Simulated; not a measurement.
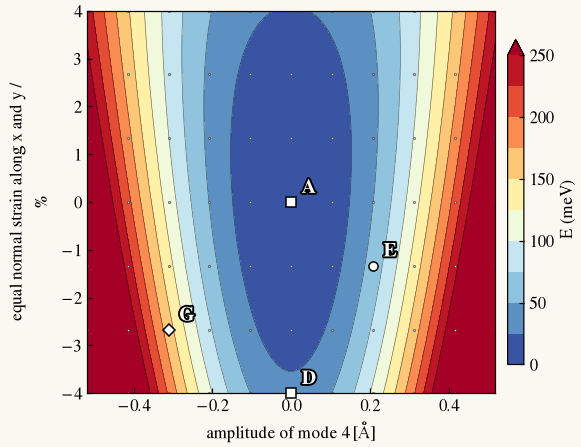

RbBr (Pm-3m, No. 221; 2 atoms in the cell). The energy is mapped over a normal mode and a strain (zone-centre modes of the 2-atom cell of this scan) (x, y and z along the cube axes). Coordinates scanned: (1) amplitude of mode 4 (63 cm⁻¹), largest displacement in the unstrained cell; (2) equal normal strain along x and y. Nothing is relaxed (the pattern is fixed in fractional coordinates). The scan uses an 11 × 7 grid; 42 points were computed and 35 follow by symmetry. Points are written as (first, second). Energies: meV per cell, counted from the lowest grid point. These are results of DFT PBE, scalar-relativistic, plane waves, PAW, not measurements. Settings: cutoff 420 eV, k-mesh 6×6×6, gaussian smearing 0.05 eV, no spin polarisation.

The picture shows filled contours, dots at the grid points, one colour for all values above the top of the scale, lettered points. Between grid points the surface is interpolated.

### What kind of point is each of A, E, G: minimum, saddle, maximum or slope?

A: minimum; E: on a slope; G: on a slope. (In these two coordinates alone; a stationary point may lie a little off the grid point.)

### Rank the lettered points by energy, lowest first.

A (0 meV), D (32 meV), E (61 meV), G (162 meV).

The run behind this (2 atoms in its input) needed 6.1 min of wall time on one thread of Arm Neoverse N1. Command: `dft run input.yaml --threads 1 --pin off --max-ram 2048MiB --backend cpu --events-out ev --progress --plain --runs-dir out`. The host was shared, so the time is rough. The program was a development build.
